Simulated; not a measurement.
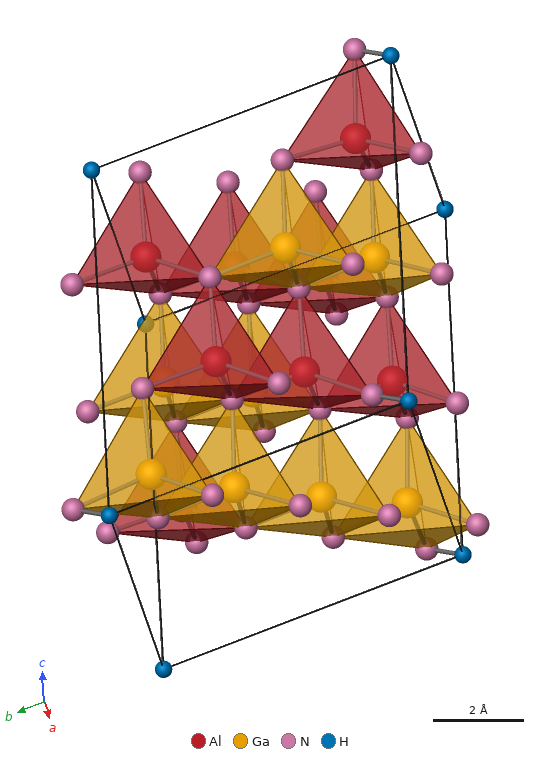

Structure drawing (polyhedral), viewed from a general direction. The edges of the simulation cell are marked. Some atoms of the next cells are drawn as well. Cell: a = 7.751 Å, b = 7.751 Å, c = 7.751 Å, α = 109.37°, β = 109.37°, γ = 109.68°.

Notes on the structure:

Composition: Al8Ga8HN16. Content of the cell: 8 Al, 8 Ga, 1 H, 16 N (Z = 1). The polyhedra are AlN4 tetrahedra and GaN4 tetrahedra; they share corners. Al bonds to four N in a distorted tetrahedral arrangement at about 1.9 to 2.0 Å. Ga is coordinated by four N in a distorted tetrahedral arrangement at about 1.9 to 2.1 Å. H is coordinated by one N at about 1.0 Å. The bonds build a three-dimensional framework.

The model was built from a structure listed in the Materials Project, repeated into a supercell with a point defect put in. The atoms were relaxed in a fixed cell with DFT PBE, scalar-relativistic, plane waves, PAW.

The PBE relaxation behind this (33 atoms in its input) took 73 s on 4 threads of Intel Xeon at 2.6 GHz (Ice Lake), with a peak memory of 1.3 GiB. The host was shared with other jobs. The program was a development build.
